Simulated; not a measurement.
A series of calculations on TlBi$_{2}$

### Relaxation

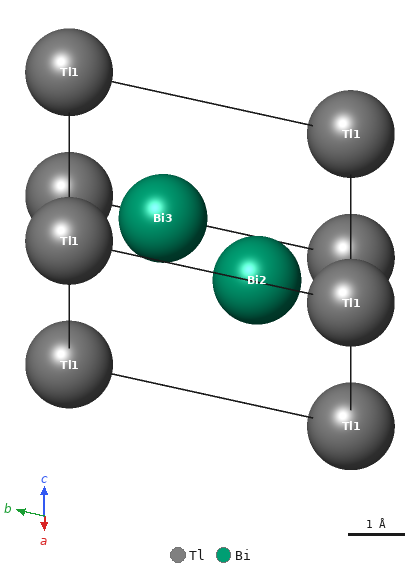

This is the input geometry for a relaxation of crystalline TlBi$_{2}$ (set up in P6/mmm). Style: spheres-only. Shown: the cell of the calculation, from a free direction.

Case: biaxial strain in the a-b plane of +3.0 %; c and atoms relaxed.

The calculation used DFT PBEsol, scalar-relativistic, plane waves, PAW.

The input:
```yaml
crystal:
  lattice:
    - [5.8197441187, 0.0, 0.0]
    - [-2.9098720593, 5.0400462503, 0.0]
    - [0.0, 0.0, 3.2614671721]
  atoms:
    - { symbol: Tl, position: [0.0, 0.0, 0.0] }
    - { symbol: Bi, position: [0.6666666667, 0.3333333333, 0.5] }
    - { symbol: Bi, position: [0.3333333333, 0.6666666667, 0.5] }
basis:
  ecutwfc: 420
kpoints:
  mp_grid: { grid: [9, 9, 12] }
hamiltonian:
  xc: pbesol
scf:
  occupations: { method: gaussian, width: 0.1 }
output:
  forces: true
  stress: true
  eigenvalues: true
relax:
  adjacent_minimum: "off"
  f_tol: 0.008
  max_steps: 40
  cell: { stress_tol: 0.05, fix: [a, b, gamma] }
```

**Predict the outcome.**

The energy falls by 0.2 meV per atom in 1 accepted move (2 points after the start). All forces vanish by symmetry, so only the cell relaxes. The pressure goes from −1.73 to −1.95 GPa. The SCF was repeated once at an unchanged geometry on a basis and grid sized afresh for the cell, which shifted the energy by less than 0.05 meV per atom at most. No atom moves by more than 0.005 Å relative to the cell. The drawn cell changes as follows: a = b unchanged at 5.820 Å, c 3.261 → 3.278 Å (+0.5 %); the volume changes by +0.5 %. Some distances before and after: Tl1–Tl1 3.261 → 3.278 Å, Bi2–Bi2 3.261 → 3.278 Å. The space group stays P6/mmm (No. 191). The run took about 70 core-seconds on a shared host.

### Relaxation

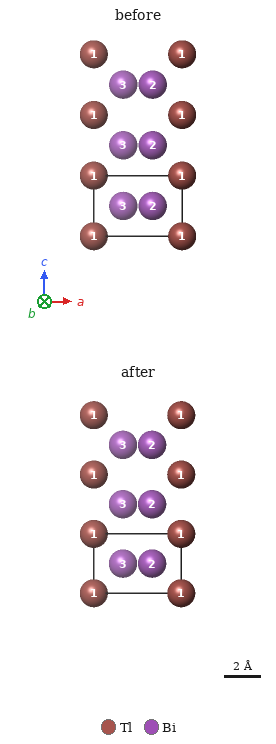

The structure of crystalline TlBi2 (set up in P6/mmm) before (top) and after (bottom) a relaxation, at one scale.

Style: spheres-only. Shown: the cell of the calculation, repeated 1 × 1 × 3 with one cell outlined, along the b axis.

The calculation used an electronic-structure code, DFT PBEsol, scalar-relativistic, plane waves, PAW. Set-up: plane-wave cutoff 420 eV; k-point mesh 9 × 9 × 12; occupations gaussian; smearing width 0.1 eV; no spin polarisation; cell and atoms relaxed; force threshold 0.005 eV/Å; at most 80 steps.

Summarise the run.

The atoms keep their places relative to the cell (all moves are under 0.005 Å). The drawn cell changes as follows: a = b 5.709 → 5.650 Å (−1.0 %), c 3.394 → 3.321 Å (−2.1 %); the volume changes by −4.1 %. Some distances before and after: Tl1–Tl1 3.394 → 3.321 Å, Bi2–Bi2 3.394 → 3.321 Å, Tl1–Bi2 3.707 → 3.661 Å, Bi2–Bi3 3.296 → 3.262 Å. The space group stays P6/mmm (No. 191). Over 3 accepted moves (4 points after the start) the energy falls by 8.3 meV per atom. All forces vanish by symmetry, so only the cell relaxes. Pressure: −1.84 GPa at the start and 0.00 GPa at the end. The SCF was repeated once at an unchanged geometry on a basis and grid sized afresh for the cell, which shifted the energy by 0.3 meV per atom at most.

### Series

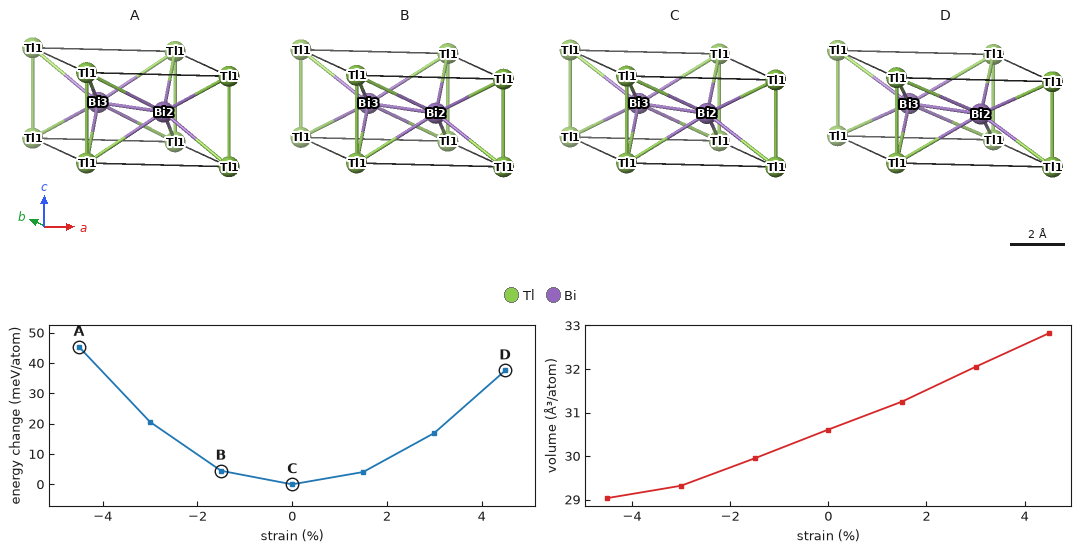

Members of a series of calculations on a crystal of TlBi2 (set up in P6/mmm), marked on the first curve. Style: ball-and-stick. Shown: the cell of the calculation, slightly off an axis.

The calculation used DFT PBEsol, scalar-relativistic, plane waves, PAW. Set-up: plane-wave cutoff 420 eV; k-point mesh 9 × 9 × 12; occupations gaussian; smearing width 0.1 eV; no spin polarisation.

### Which kind of strain is it, and how does the structure respond?

Biaxial strain in the a–b plane, c and atoms relaxed. A (strain −4.5 %): energy change 45.3 meV/atom, volume 29.03 Å³ per atom. B (strain −1.5 %): energy change 4.5 meV/atom, volume 29.95 Å³ per atom. C (strain 0.0 %): energy change 0.0 meV/atom, volume 30.61 Å³ per atom. D (strain 4.5 %): energy change 37.6 meV/atom, volume 32.82 Å³ per atom. The rest compares A with D. The volume changes by +13.1 %, with a = b 5.396 → 5.904 Å (+9.4 %), c 3.454 → 3.261 Å (−5.6 %). Near-neighbour distances before and after: Bi–Bi 3.115 → 3.409 Å, Bi–Tl 3.562 → 3.779 Å, Tl–Tl 3.454 → 3.261 Å.
